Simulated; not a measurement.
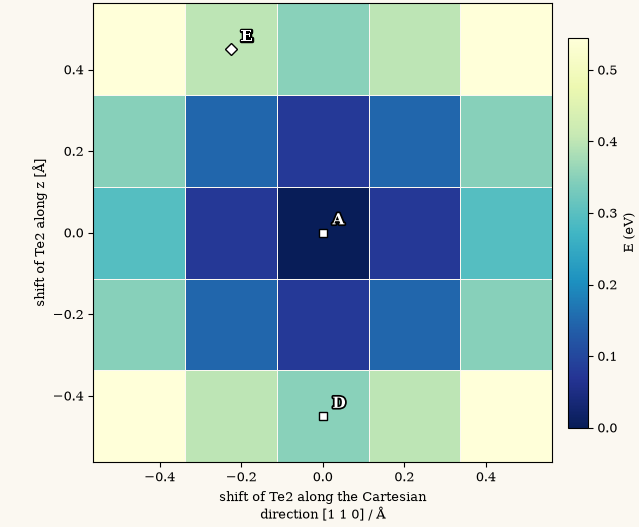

BiTe (Fm-3m, No. 225; 2 atoms in the cell). Atom Te2 is moved over a plane while all other atoms and the cell stay fixed (its periodic images move with it) (x, y and z along the cube axes). The first coordinate is: shift of Te2 along the Cartesian direction [1 1 0]; the second: shift of Te2 along z. Grid: 5 × 5 points; 9 points were computed and 16 follow by symmetry. Points are written as (first, second). Energies are in eV per cell, from the lowest grid point. Level of theory: DFT PBEsol, scalar-relativistic, plane waves, PAW. Settings: cutoff 420 eV, k-mesh 16×16×16, gaussian smearing 0.15 eV, no spin polarisation.

Drawn: one coloured cell a grid point, lettered points.

Question: Rank the lettered points by energy, lowest first.

Answer: A (0.000 eV), D (0.351 eV), E (0.400 eV).
